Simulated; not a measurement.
System: Ga₂O₃.

```xyz
10
Lattice="-2.7628 0.0000 0.0000 1.3814 -4.5913 0.0000 0.0000 0.0000 7.0519" Properties=species:S:1:pos:R:3 pbc="T T T"
Ga   -0.0010   -2.3203    5.2511
Ga   -1.3742   -2.3106    1.7504
Ga    1.3784   -4.5858    0.0106
Ga    1.3479   -4.5871    3.5271
O     0.0273   -3.3245    3.0077
O    -1.3956   -1.2496    4.0679
O    -1.3804   -1.2482    6.5186
O    -0.0020   -3.3564    0.5281
O     0.0117   -0.9439    1.7515
O    -1.3749   -3.6214    5.3204
```

Space group P1; a structure from a database of computed crystals, not necessarily the ambient phase; changed on purpose from its base cell (all atoms moved at random, sigma 0.02 A a component); not relaxed (largest force 0.9 eV/Å).

The calculation used DFT LDA, scalar-relativistic, plane waves, PAW.

Q: What will maps of the valence pseudo-density and electron localisation function show?

A: Ga–O (1.90 Å): ρ is about 0.75 e/Å³ halfway; the ELF peaks at about 0.85 in the valence shell of O, 0.6 Å from its nucleus, and is about 0.40 at the midpoint.

Q: Does the calculation give a band gap?

A: It is gapped, with a Kohn–Sham gap of 1.8 eV at the computed k-points, an upper bound to the gap of this method.

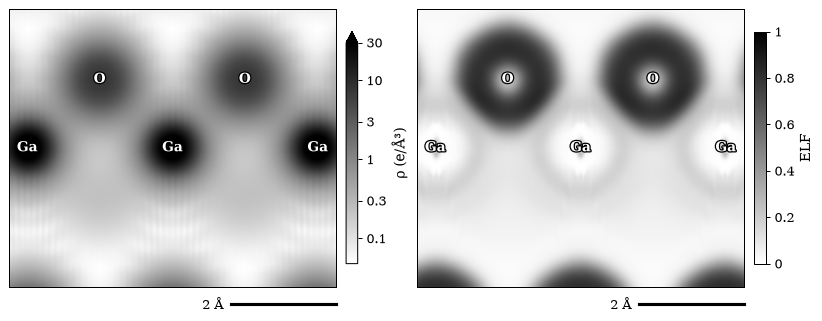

Computed valence pseudo-density and electron localisation function on the (001) plane of the conventional cell, in this order. 

Core electrons are frozen (PAW), and the valence fields are smoothed inside the atomic spheres.

A run of the LDA single point behind this (10 atoms in its input) took 43 s (wall time) on 2 threads of Arm Neoverse V2, with a peak memory of 0.66 GiB. The command was `dft run input.yaml --threads 2 --pin off --max-ram 5120MiB --backend cpu --events-out ev --progress --plain --runs-dir out`. The host was shared with other jobs. The program was a development build.
